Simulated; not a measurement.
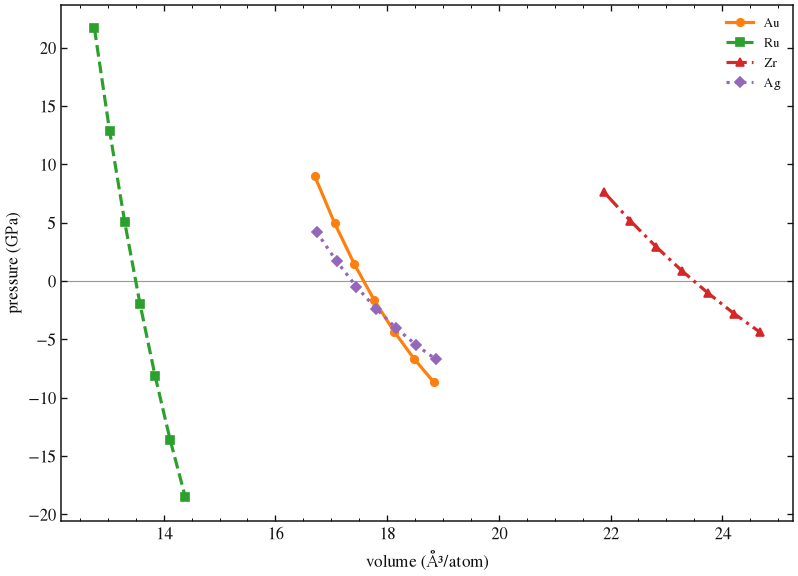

Method: all-electron LAPW DFT, no spin polarisation; energies at scaled volumes of the given cell, shape and fractions fixed, counted from the fit's minimum, third-order Birch-Murnaghan fit. Level: r2SCAN.

- occupations: Fermi–Dirac
- smearing width: 0.05 eV
- potentials: all electron LAPW, scalar relativistic

Pressure against volume, with one curve for each element, for Ag, Au, Ru and Zr (all in space group P6_3/mmc (No. 194)).

Settings that differ: Au: k mesh 11×11×6; Ru: k mesh 11×11×6; Zr: k mesh 9×9×5; Ag: k mesh 10×10×6.

The fitted equilibrium volumes, smallest first, are Ru 13.496, Ag 17.367, Au 17.574, Zr 23.490 Å³/atom. The fitted bulk moduli, smallest first, are Zr 96.5, Ag 102.5, Au 153.1, Ru 337.6 GPa. For Au, the pressure falls from 8.99 GPa at volume 16.70 Å³/atom to −8.67 GPa at 18.84 Å³/atom, and changes sign near 17.58 Å³/atom. For Ru, the pressure falls from 21.65 GPa at volume 12.76 Å³/atom to −18.54 GPa at 14.39 Å³/atom, and changes sign near 13.50 Å³/atom. For Zr, the pressure falls from 7.62 GPa at volume 21.88 Å³/atom to −4.39 GPa at 24.68 Å³/atom, and changes sign near 23.49 Å³/atom.

Caveats: spin-orbit coupling left out, heavy elements (Au); the atomic fractions, and in a volume scan the shape, are frozen while scaling, which makes layered, chain and framework solids too stiff.

Cost: 4 timed runs behind this (r2SCAN equation of state; inputs of 2 atoms) needed 57 s to 4.7 min of wall time each, on one thread of AMD EPYC 7R13 (Zen 3) or Intel Xeon at 2.7 GHz. The hosts were shared with other jobs. The program was a development build.
